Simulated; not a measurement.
Here is a crystal structure:

```yaml
crystal:
  lattice:
    - [2.75368, 0.00000, 0.00000]
    - [0.00000, 2.75368, 0.00000]
    - [0.00000, 0.00000, 3.32709]
  atoms:
    - { symbol: Zn, position: [0.50000, 0.50000, 0.50000] }
    - { symbol: Ni, position: [0.00000, 0.00000, 0.00000] }
```

What crystal do these data define?

Answer. The stoichiometry is ZnNi. It takes space group P4/mmm (No. 123) on a primitive tetragonal lattice. Prototype: CuAu (L1₀) type. One cell contains 1 Zn, 1 Ni, 2 atoms in all. Zn is linked to eight Ni and four Zn in a distorted cuboctahedral arrangement (2.56 Å to Ni, 2.75 Å to Zn). Ni is coordinated by eight Zn and four Ni in a distorted cuboctahedral arrangement (2.56 Å to Zn, 2.75 Å to Ni). The bonds build a three-dimensional framework.

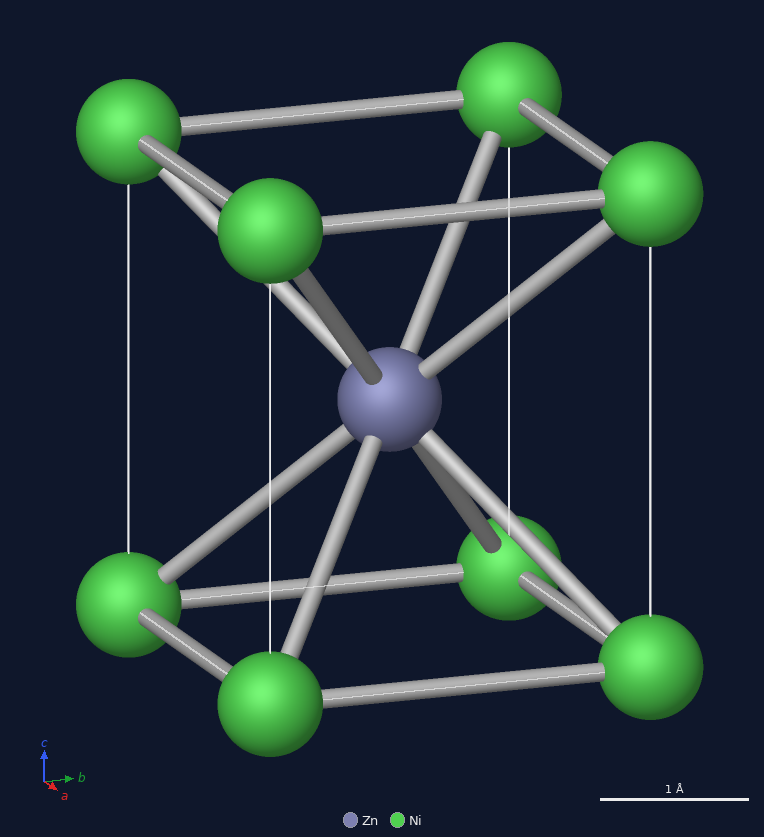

The figure gives a ball-and-stick picture of the atoms, viewed slightly off an axis. The conventional unit cell is outlined; an atom on or near a face, edge or corner is repeated at each equivalent position. Colours: zinc blue, nickel green.

The structure comes from a structure based on an entry of the Crystallography Open Database. It was relaxed at fixed volume with DFT PBEsol, scalar-relativistic, plane waves, PAW.

At this level of theory the run's own cell isn't at rest (stretched, at -13 GPa), so its distances can differ from those at equilibrium, the more so the softer the solid.

Run time: the PBEsol fixed-volume relaxation behind this (2 atoms in its input) needed 17 s (wall time) on one thread of Intel Xeon 6975P-C (Granite Rapids), with a peak memory of 0.52 GiB. The command was `dft run input.yaml --threads 1 --pin off --max-ram 2560MiB --backend cpu --events-out ev --progress --plain --runs-dir out`. The host was shared, and the program was a development build.
